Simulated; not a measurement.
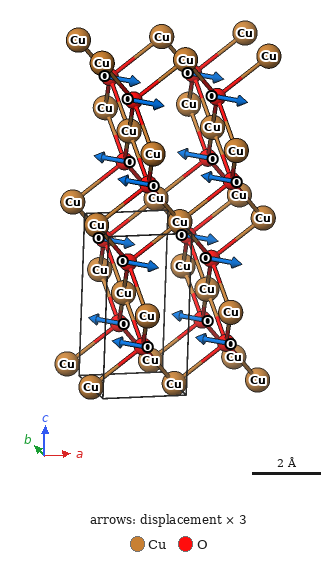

This is a relaxation of crystalline CuO (set up in C2/c). The starting structure is drawn; blue arrows show the displacements (the part carried along by the change of the cell is left out), magnified 3 times.

The picture is a ball-and-stick view of the cell of the calculation, repeated 2 × 2 × 2 with one cell outlined, seen slightly off an axis.

The run lets cell and atoms move.

These are results of Kohn-Sham DFT of a periodic cell, PBEsol, built-in PAW, not measurements.

Input
```yaml
crystal:
  lattice:
    - [2.34185, -1.7113, 0.0]
    - [2.34185, 1.7113, 0.0]
    - [-0.8500274268, 0.0, 5.0578693947]
  atoms:
    - { symbol: Cu, position: [0.5, 0.0, 0.5] }
    - { symbol: Cu, position: [0.0, 0.5, 0.0] }
    - { symbol: O, position: [0.4184, 0.5816, 0.75] }
    - { symbol: O, position: [0.5816, 0.4184, 0.25] }
hamiltonian:
  xc: pbesol
  pseudopotentials: { kind: paw }
kpoints:
  mp_grid: { grid: [10, 10, 5] }
scf:
  occupations: { method: fermi_dirac, width: 0.05 }
output:
  forces: true
  stress: true
relax:
  f_tol: 0.01
  max_steps: 40
  cell: { stress_tol: 0.05 }
```

Launched with:
```bash
dft run input.yaml --threads 2 --pin off --max-ram 5632MiB --backend cpu --events-out ev --progress --plain --runs-dir out
```

### Describe the change and its energy.

The energy falls by 37.4 meV per atom in 15 accepted moves (21 points after the start). The largest force component goes from 0.36 to under 0.0001 eV/Å. Pressure: −2.72 GPa at the start and 0.00 GPa at the end. The line search rejected the trial step at point 4 of the run, counted from 0. At 5 points the geometry stayed and the basis and grid were re-selected for the new cell (energy shift of 7.4 meV per atom at most each time). The largest moves relative to the cell, 0.33 Å, are those of O atoms. Cu stays in place. The drawn cell changes as follows: a = b 2.900 → 2.895 Å (−0.2 %), c 5.129 → 5.090 Å (−0.8 %), α 97.7° → 90.0°, β 97.7° → 90.0°, γ 72.3° → 89.8°; the volume changes by +5.2 %. Some distances before and after: Cu–O 1.961 → 1.927 Å. Bond angles that change, for instance: Cu–O–Cu 145.8° → 116.0°, Cu–O–Cu 104.0° → 115.7°, Cu–O–Cu 108.8° → 115.9°. The space group (tolerance 0.01 Å) goes from C2/c (No. 15) to Cccm (No. 66). Cost: 2.9 min on 2 threads of Intel(R) Xeon(R) Processor @ 2.50GHz (Skylake/Cascade Lake), on a shared host, peak memory 0.46 GiB.
